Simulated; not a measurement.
## Single-point calculation, with input and output: Cu$_{2}$O

The run: single-point calculation of Cu$_{2}$O (Pn-3m, 6 atoms in the cell). Method and program: DFT r2SCAN, scalar-relativistic, plane waves, PAW, no spin polarisation.

The structure derives from a Materials Project entry.

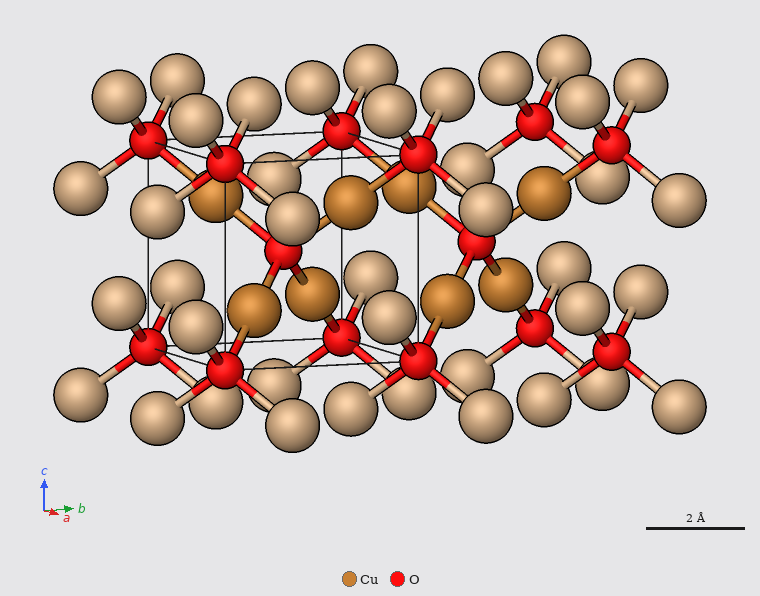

Figure 1. The structure as given in the input (ball-and-stick view of the cell of the calculation, repeated 1 × 2 × 1, seen slightly off an axis; neighbours outside the cell are drawn fainter). Near neighbours in the crystal (not all of them lie inside the picture): Cu has 2 O at 1.84 Å; O has 4 Cu at 1.84 Å.

Results in brief

| quantity | value |
| --- | --- |
| outcome | converged |
| space group (tolerance 0.01 Å) | Pn-3m (224) |
| electrons treated | 88 |
| free energy | −27659.8306 eV |
| Fermi energy | 11.376 eV |
| gap on the k-point mesh | 0.79 eV |
| pressure | 0.05 GPa |
| largest force (length of the vector) | under 0.001 eV/Å |
| hardware | 8 threads of Intel Xeon (Granite Rapids), 32 GiB of memory available, shared host |
| wall time | 1 s (CPU time 5.3 s) |
| peak memory | 0.66 GiB |

Input file
```yaml
crystal:
  lattice:
    - [4.24669932, 0.0, 0.0]
    - [0.0, 4.24669932, 0.0]
    - [0.0, 0.0, 4.24669932]
  atoms:
    - { symbol: Cu, position: [0.25, 0.25, 0.75] }
    - { symbol: Cu, position: [0.75, 0.25, 0.25] }
    - { symbol: Cu, position: [0.25, 0.75, 0.25] }
    - { symbol: Cu, position: [0.75, 0.75, 0.75] }
    - { symbol: O, position: [0.5, 0.5, 0.5] }
    - { symbol: O, position: [0.0, 0.0, 0.0] }
basis:
  ecutwfc: 500
kpoints:
  mp_grid: { grid: [4, 4, 4] }
hamiltonian:
  xc: r2scan
scf:
  occupations: { method: gaussian, width: 0.1 }
output:
  forces: true
  stress: true
  eigenvalues: true
```

Launch command:
```bash
dft run input.yaml --threads 8 --pin off --max-ram 20480MiB --backend cpu --events-out ev --progress --plain --runs-dir out
```

Output
```
Engine: dft, x86_64-unknown-linux-gnu
Pseudopotentials: kind: paw
Pseudopotential: Cu, paw, valence charge 19, recommended cutoff 500 eV (meta_gga), Cu.paw
Pseudopotential: O, paw, valence charge 6, recommended cutoff 500 eV (meta_gga), O.paw
Functional definition: r2SCAN
  parameter k0 = 0.174
  parameter k1 = 0.065
  parameter a1 = 4.9479
  exchange = r2scan_x(k0 = k0, k1 = k1, a1 = a1)
  correlation = r2scan_c
Crystal: 6 atoms, lattice volume = 76.587 Å³
Basis set: ecut = 500 eV, 1935 PW (Γ), exchange–correlation on 128×128×128 points (64 copies of the dense FFT grid, shifted against one another)
Bands: 53, of which v1, the nominal top of the filled ones, is band 44 counted from 1 (43 counted from 0)
Symmetry: 48 space group operations
Space group: Pn-3m (ITA 224), of the structure as read, at distance tolerance 4.2e-5 Å
k-points: 10 of 64
Non-local potential: Cu, projectors of the file, l = 0: 3, l = 1: 2, l = 2: 3, l = 3: 1
Non-local potential: O, projectors of the file, l = 0: 2, l = 1: 2, l = 2: 1
PAW form: soft (Blöchl's): semilocal exchange-correlation on the pseudo side does not see the compensation charge
PAW frozen core: Cu, regenerated for the run's functional (the file was generated under x = pbe(κ = 0.804, μ = 0.2195149727645171), c = pbe(β = 0.06672455060314922))
PAW frozen core: O, regenerated for the run's functional (the file was generated under x = pbe(κ = 0.804, μ = 0.2195149727645171), c = pbe(β = 0.06672455060314922))
PAW one-centre angular grid: Cu, 590 points (default); XC on 160 Gauss nodes
PAW one-centre angular grid: O, 302 points (default); XC on 160 Gauss nodes
Initial density: superposition of atomic densities (neutral atoms: chi_scale 0, normalization atom), corrected by the library's trained network
Initial wavefunctions: pseudopotential atomic-orbital guess
Functional: x = r2scan, c = r2scan; τ floored in thin density (d = 2e-4 eV/Å³)
SCF iter   1: F=—  HF=-27659.892668 eV  |F-HF|=—  |Δ(HF+E_count)|=         —  Δρ=3.53e-2  dr2=5.67e-1  dr2_τ=1.19e-1  ethr=1.77e-3  ⟨swp⟩=6.2  Hψ=1975  notcnv=0  defer=3
preconditioner: auto → Resta (q_TF=auto, 2.792 Å⁻¹)  ε∞=9.6  [insulator: Δε(μ)=0.776 eV  Ē_g=10.857 eV  σ=0.100 eV  W_gap=1.00  n_scr=26 (ndim 8)  ℏωp=31.8 eV  f_vac=0.022  D(μ)=0.00/eV (n_scr^D=0)  ε∞_Penn≈9.6]
SCF iter   2: F=—  HF=-27659.887992 eV  |F-HF|=—  |Δ(HF+E_count)|=   4.68e-3  Δρ=1.79e-2  dr2=1.19e-1  dr2_τ=6.07e-3  ethr=6.44e-4  ⟨swp⟩=2.2  Hψ=874  notcnv=0  defer=30
SCF iter   3: F=—  HF=-27659.836628 eV  |F-HF|=—  |Δ(HF+E_count)|=   5.14e-2  Δρ=7.71e-3  dr2=3.35e-2  dr2_τ=6.69e-4  ethr=1.35e-4  ⟨swp⟩=2.0  Hψ=891  notcnv=0  defer=20
automatic band count: iteration 3 solves 52 bands in place of 53: the levels show a gap, and the empty bands left out lie too high to hold charge; the band table lists the bands solved (type scf.n_extra_bands for more)
SCF iter   4: F=—  HF=-27659.829948 eV  |F-HF|=—  |Δ(HF+E_count)|=   6.68e-3  Δρ=1.41e-3  dr2=1.42e-3  dr2_τ=6.62e-5  ethr=3.80e-5  ⟨swp⟩=1.0  Hψ=600  notcnv=0  defer=20
SCF iter   5: F=—  HF=-27659.830489 eV  |F-HF|=—  |Δ(HF+E_count)|=   5.41e-4  Δρ=9.47e-4  dr2=2.64e-4  dr2_τ=2.15e-5  ethr=1.62e-6  ⟨swp⟩=2.3  Hψ=744  notcnv=0  defer=12
automatic band count: iteration 5 solves 51 bands in place of 52: the levels show a gap, and the empty bands left out lie too high to hold charge; the band table lists the bands solved (type scf.n_extra_bands for more)
SCF iter   6: F=—  HF=-27659.830608 eV  |F-HF|=—  |Δ(HF+E_count)|=   1.19e-4  Δρ=1.51e-4  dr2=1.57e-5  dr2_τ=6.48e-7  ethr=3.00e-7  ⟨swp⟩=2.0  Hψ=694  notcnv=0  defer=12
SCF iter   7: F=—  HF=-27659.830596 eV  |F-HF|=—  |Δ(HF+E_count)|=   1.23e-5  Δρ=4.35e-5  dr2=1.26e-6  dr2_τ=4.66e-8  ethr=1.78e-8  ⟨swp⟩=2.1  Hψ=741  notcnv=0  defer=12
SCF iter   8: F=-27659.830596 eV  HF=-27659.830596 eV  |F-HF|=3.20e-8  |Δ(HF+E_count)|=   1.75e-7  Δρ=8.40e-6  dr2=6.86e-8  dr2_τ=2.82e-9  ethr=1.14e-10  ⟨swp⟩=6.7  Hψ=2084  notcnv=0
SCF 1 converged in 8 iterations: F = -27659.830596 eV  dr2 = 6.86e-8
  greatest PAW one-centre occupation: 1.000 electrons in one spin orbital (limit 2), on the Cu atom at site 2 (counted from 0), in its partial waves of l = 0
SCF converged after 8 iterations
Free energy (F): -27659.830596 eV
Harris-Foulkes:  -27659.830596 eV  (|F-HF|=3.20e-8)
Internal energy: -27659.830596 eV  (E = F + TS)
E sigma→0 (E₀):  -27659.830596 eV
Fermi energy:    11.375947 eV
--- Per-component energies (eV) ---
  E_band       = -1929.985667
  E_kinetic    = 1547.084465
  E_local      = -19726.743464  (includes V_loc(G=0)·N_el)
  E_nonlocal   = 1699.322515
  E_hartree    = 8633.490274
  E_xc         = -474.544311
  E_vxc        = -697.498517  (∫ρ·V_xc dr)
  E_paw        = -7048.547298  (= ΣΔE_a)
  E_vpaw       = -2066.772916  (= ΣTr[D̂ρ^β])
  E_aug_tail   = 0.002550  (compensation charges beyond the density's cutoff)
  E_vtau       = 47.665884  (kinetic-family band-sum trace: ∫τ·v_τ [+ j·A + Jᵃ·Aᵃ] dr)
  E_ewald      = -12288.627013
  E_core_change = -1.268314  (= ΣΔE_core)
  E_smearing   = -0.000000  (= −TS)
  E_closure    = 0.000000  (closes the sum)
  Σ components = -27659.830596   (vs F -27659.830596, Δ=0.00e0)
--- Forces (eV/Å), atoms counted from 1 ---
  atom   1  Cu     0.00000000    -0.00000000     0.00000000
  atom   2  Cu     0.00000000    -0.00000000    -0.00000000
  atom   3  Cu     0.00000000     0.00000000    -0.00000000
  atom   4  Cu     0.00000000    -0.00000000     0.00000000
  atom   5  O      0.00000000     0.00000000     0.00000000
  atom   6  O      0.00000000     0.00000000     0.00000000
  max |Σ_I F_I| component: 5.78e-19 eV/Å
--- Stress (GPa, compression-positive) ---
        0.046078       0.000000       0.000000
        0.000000       0.046078       0.000000
        0.000000       0.000000       0.046078
  P = ⅓ Tr σ = 0.0461 GPa (0.461 kbar)
--- Band table (eV; the first three rows and the last of 10) ---
  k-point 0: bands = ["-104.9262", "-104.9246", "-104.9246", "-104.9246", "-60.9133", "-60.8980", "-60.8980", "-60.8980", "-60.7133", "-60.7133", "-60.7054", "-60.7054", "-60.7054", "-60.7018", "-60.7018", "-60.7018", "-10.4537", "-9.7181", "3.4024", "3.4024", "3.4024", "5.8675", "5.8675", "5.8675", "6.0347", "7.8162", "7.8162", "7.9936", "7.9936", "7.9936", "8.8274", "8.8274", "8.9758", "8.9758", "8.9758", "9.0792", "9.0792", "9.0792", "9.3062", "9.3062", "9.3062", "10.9728", "10.9728", "10.9728", "11.7657", "12.4170", "12.4170", "19.4602", "19.4602", "19.4602", "20.7054"]
  k-point 1: bands = ["-104.9260", "-104.9248", "-104.9246", "-104.9246", "-60.9110", "-60.9003", "-60.8980", "-60.8980", "-60.7121", "-60.7116", "-60.7065", "-60.7050", "-60.7050", "-60.7035", "-60.7022", "-60.7022", "-10.3447", "-9.8240", "3.5674", "3.6335", "3.6335", "4.9860", "5.3577", "5.3577", "6.6815", "7.9320", "7.9869", "8.1214", "8.3332", "8.3332", "8.8048", "8.8398", "8.8484", "8.8715", "8.9911", "8.9911", "9.1073", "9.2246", "9.2246", "9.3068", "9.3068", "9.5840", "10.8256", "10.8256", "12.2980", "13.3409", "13.8031", "18.3212", "18.8387", "19.1734", "19.1734"]
  k-point 2: bands = ["-104.9254", "-104.9254", "-104.9246", "-104.9246", "-60.9056", "-60.9056", "-60.8980", "-60.8980", "-60.7093", "-60.7093", "-60.7076", "-60.7076", "-60.7045", "-60.7045", "-60.7027", "-60.7027", "-10.0827", "-10.0827", "4.0424", "4.0424", "4.0976", "4.0976", "4.7443", "4.7443", "7.5124", "7.5124", "8.2887", "8.2887", "8.4922", "8.4922", "8.6839", "8.6839", "8.8317", "8.8317", "8.8350", "8.8350", "8.9800", "8.9800", "9.1845", "9.1845", "9.6693", "9.6693", "10.5925", "10.5925", "13.5095", "13.5095", "15.4763", "15.4763", "18.8886", "18.8886", "19.0641"]
  k-point 9: bands = ["-104.9251", "-104.9250", "-104.9250", "-104.9250", "-60.9138", "-60.8979", "-60.8979", "-60.8979", "-60.7125", "-60.7125", "-60.7125", "-60.7022", "-60.7022", "-60.7021", "-60.7021", "-60.7021", "-10.2845", "-9.7929", "3.5095", "3.5095", "3.5095", "4.9936", "4.9936", "4.9936", "7.6515", "7.6515", "7.6515", "8.3141", "8.3141", "8.5550", "8.5550", "8.5550", "8.9346", "8.9346", "8.9346", "9.0927", "9.0927", "9.0927", "9.2529", "9.2529", "10.0501", "10.3669", "10.3669", "10.3669", "13.6687", "13.6687", "13.6687", "16.2487", "16.2487", "16.2487", "18.5678"]
```

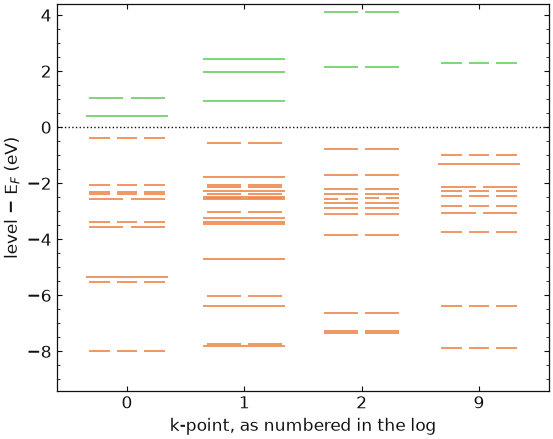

Figure 2. Kohn–Sham levels near the Fermi level (dotted) at the few k-points that the log prints; levels within 0.02 eV of each other stand side by side. Among these points the highest filled and lowest empty levels are 0.79 eV apart, which is the gap on the mesh.
